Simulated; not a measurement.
Input

```
crystal:
  lattice:
    - [4.9166167188, 0.0, 0.0]
    - [0.0, 3.6976004569, 0.0]
    - [0.0, 0.0, 7.0075876459]
  atoms:
    - { symbol: Si, position: [0.2916112968, 0.75, 0.6133916526] }
    - { symbol: Si, position: [0.7083887032, 0.25, 0.3866083474] }
    - { symbol: Si, position: [0.2083887032, 0.25, 0.1133916526] }
    - { symbol: Si, position: [0.7916112968, 0.75, 0.8866083474] }
    - { symbol: Ni, position: [0.9578150225, 0.75, 0.2074840741] }
    - { symbol: Ni, position: [0.0421849775, 0.25, 0.7925159259] }
    - { symbol: Ni, position: [0.5421849775, 0.25, 0.7074840741] }
    - { symbol: Ni, position: [0.4578150225, 0.75, 0.2925159259] }
    - { symbol: Ni, position: [0.8285234467, 0.75, 0.5603073518] }
    - { symbol: Ni, position: [0.1714765533, 0.25, 0.4396926482] }
    - { symbol: Ni, position: [0.6714765533, 0.25, 0.0603073518] }
    - { symbol: Ni, position: [0.3285234467, 0.75, 0.9396926482] }
basis:
  ecutwfc: 420
kpoints:
  mp_grid: { grid: [8, 10, 6] }
  band_path:
    path:
      - [[0.0, 0.0, 0.0], [0.5, 0.0, 0.0], [0.5, 0.5, 0.0], [0.0, 0.5, 0.0], [0.0, 0.0, 0.0], [0.0, 0.0, 0.5], [0.5, 0.0, 0.5], [0.5, 0.5, 0.5], [0.0, 0.5, 0.5], [0.0, 0.0, 0.5]]
      - [[0.5, 0.0, 0.0], [0.5, 0.0, 0.5]]
      - [[0.0, 0.5, 0.0], [0.0, 0.5, 0.5]]
      - [[0.5, 0.5, 0.0], [0.5, 0.5, 0.5]]
    npoints: 10
hamiltonian:
  xc: pbesol
scf:
  occupations: { method: gaussian, width: 0.1 }
  n_extra_bands: 30
output:
  forces: true
  stress: true
  eigenvalues: true
  populations: true
  dos: { projected: true, de: 0.02, nscf_kmesh: { grid: [12, 15, 9] } }
  bader: false
  write_density: true
  write_potential: true
  elf: true
  volumetric_format: npy
```

Launched as:

```sh
dft run input.yaml --threads 4 --pin off --max-ram 10240MiB --backend cpu --events-out ev --progress --plain --runs-dir out
```

Below, planes, directions and counts refer to the conventional cell (a = 4.92 Å, b = 3.70 Å, c = 7.01 Å, α = 90.00°, β = 90.00°, γ = 90.00°).

Space group Pnma; computed without spin polarisation.

Computed with DFT PBEsol, scalar-relativistic, plane waves, PAW.

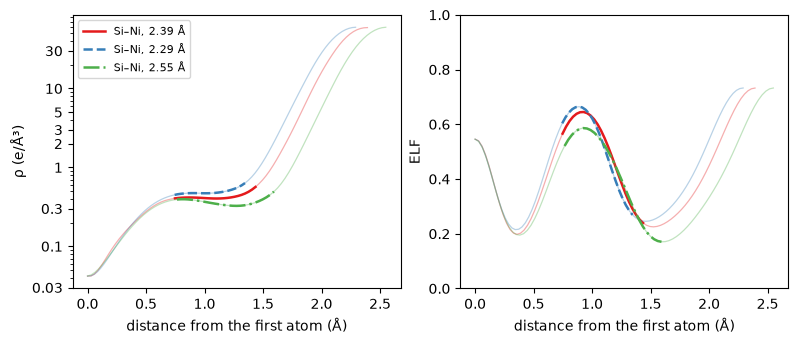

SiNi2. Valence pseudo-density and ELF along straight lines between neighbouring atoms. Thin, pale parts lie inside the atomic spheres.

The density is the valence pseudo-density of a PAW calculation; it isn't the true density close to the nuclei.

### Compare the contacts.

Si–Ni (2.39 Å): ρ at the midpoint is about 0.41 e/Å³; the ELF peaks at about 0.65 in the valence shell of Si, 0.9 Å from its nucleus, and is about 0.45 at the midpoint.
Si–Ni (2.29 Å): ρ is about 0.49 e/Å³ halfway; the ELF peaks at about 0.65 in the valence shell of Si, 0.9 Å from its nucleus, and is about 0.45 at the midpoint.
Si–Ni (2.55 Å): the density is about 0.33 e/Å³ at the midpoint; the ELF peaks at about 0.60 in the valence shell of Si, 0.9 Å from its nucleus, and is about 0.35 at the midpoint.
